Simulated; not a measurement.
System: LuCuS$_{2}$.

The calculation's input:

```
crystal:
  lattice:
    - [7.7564927015, -5.8e-09, 0.0]
    - [-3.8782463558, -6.7173197208, 0.0]
    - [0.0, 0.0, -12.3323542363]
  atoms:
    - { symbol: Cu, position: [0.1666666667, 0.3333333333, 0.2990935363] }
    - { symbol: Cu, position: [0.1666666667, 0.3333333333, 0.7990935363] }
    - { symbol: Cu, position: [0.6666666667, 0.3333333333, 0.2990935363] }
    - { symbol: Cu, position: [0.6666666667, 0.3333333333, 0.7990935363] }
    - { symbol: Cu, position: [0.1666666667, 0.8333333333, 0.2990935363] }
    - { symbol: Cu, position: [0.1666666667, 0.8333333333, 0.7990935363] }
    - { symbol: Cu, position: [0.6666666667, 0.8333333333, 0.2990935363] }
    - { symbol: Cu, position: [0.6666666667, 0.8333333333, 0.7990935363] }
    - { symbol: Lu, position: [0.8333333333, 0.1666666667, 0.4993498801] }
    - { symbol: Lu, position: [0.8333333333, 0.1666666667, 0.9993498801] }
    - { symbol: Lu, position: [0.3333333333, 0.1666666667, 0.4993498801] }
    - { symbol: Lu, position: [0.3333333333, 0.1666666667, 0.9993498801] }
    - { symbol: Lu, position: [0.8333333333, 0.6666666667, 0.4993498801] }
    - { symbol: Lu, position: [0.8333333333, 0.6666666667, 0.9993498801] }
    - { symbol: Lu, position: [0.3333333333, 0.6666666667, 0.4993498801] }
    - { symbol: Lu, position: [0.3333333333, 0.6666666667, 0.9993498801] }
    - { symbol: S, position: [0.1666666667, 0.3333333333, 0.1119831439] }
    - { symbol: S, position: [0.1666666667, 0.3333333333, 0.6119831439] }
    - { symbol: S, position: [0.6666666667, 0.3333333333, 0.1119831439] }
    - { symbol: S, position: [0.6666666667, 0.3333333333, 0.6119831439] }
    - { symbol: S, position: [0.1666666667, 0.8333333333, 0.1119831439] }
    - { symbol: S, position: [0.1666666667, 0.8333333333, 0.6119831439] }
    - { symbol: S, position: [0.6666666667, 0.8333333333, 0.1119831439] }
    - { symbol: S, position: [0.6666666667, 0.8333333333, 0.6119831439] }
    - { symbol: S, position: [0.0, 0.0, 0.3680734396] }
    - { symbol: S, position: [0.0, 0.0, 0.8680734396] }
    - { symbol: S, position: [0.5, 0.0, 0.3680734396] }
    - { symbol: S, position: [0.5, 0.0, 0.8680734396] }
    - { symbol: S, position: [0.0, 0.5, 0.3680734396] }
    - { symbol: S, position: [0.0, 0.5, 0.8680734396] }
    - { symbol: S, position: [0.5, 0.5, 0.3680734396] }
    - { symbol: S, position: [0.5, 0.5, 0.8680734396] }
basis:
  ecutwfc: 420
  xc_grid: 2
kpoints:
  mp_grid: { grid: [2, 2, 2], shift: [0.0, 0.0, 0.0] }
hamiltonian:
  xc: pbe
  hubbard: { sites: [{ species: Cu, l: d, u_eff: 4.0 }] }
scf:
  occupations: { method: gaussian, width: 0.02 }
output:
  forces: true
  stress: true
  eigenvalues: true
  write_density: true
  write_potential: true
  elf: true
  volumetric_format: npy
```

Command:

```sh
dft run input.yaml --threads 8 --pin off --max-ram 14336MiB --backend cpu --events-out ev --progress --plain --runs-dir out
```

Space group P3m1; a cell that goes back to a database of computed crystals (as listed there, or changed since), not necessarily the ambient phase; computed without spin polarisation; Hubbard U of 4 eV on Cu d only.

These are results of an electronic-structure code, DFT PBE+U, scalar-relativistic, plane waves, PAW, not measurements.

Question: Predict the valence pseudo-density and electron localisation function between the atoms.

Answer: Cu–S (2.31 Å): the density is about 0.48 e/Å³ at the midpoint; the ELF peaks at about 0.85 in the valence shell of S, 0.8 Å from its nucleus, and is about 0.45 at the midpoint.
Lu–S (2.63 Å): ρ at the midpoint is about 0.37 e/Å³; the ELF peaks at about 0.90 in the valence shell of S, 0.8 Å from its nucleus, and is about 0.35 at the midpoint.
Cu–S (2.40 Å): ρ at the midpoint is about 0.43 e/Å³; the ELF peaks at about 0.85 in the valence shell of S, 0.8 Å from its nucleus, and is about 0.40 at the midpoint.
Lu–S (2.76 Å): the density is about 0.27 e/Å³ at the midpoint; the ELF peaks at about 0.85 in the valence shell of S, 0.8 Å from its nucleus, and is about 0.25 at the midpoint: no shared electron pair shows on this line.

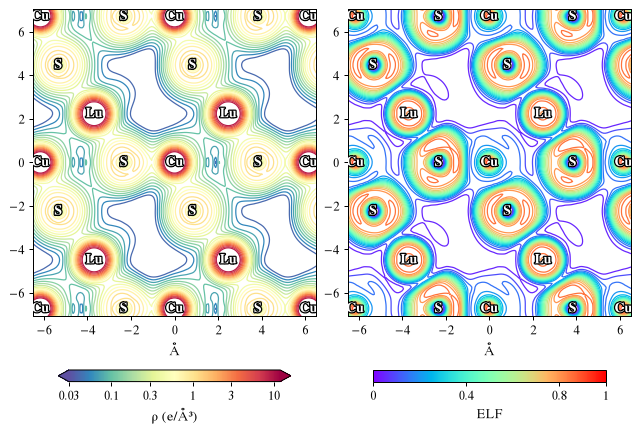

Computed valence pseudo-density and electron localisation function on the (110) plane of the calculation cell, in this order. 

The density is the valence pseudo-density of a PAW calculation; it isn't the true density close to the nuclei.

Timing: the PBE+U single point behind this (32 atoms in its input) took 8.7 s of wall time on 8 threads of Intel Xeon 6975P-C (Granite Rapids), with a peak memory of 3.4 GiB. The host was shared, and the program was a development build.
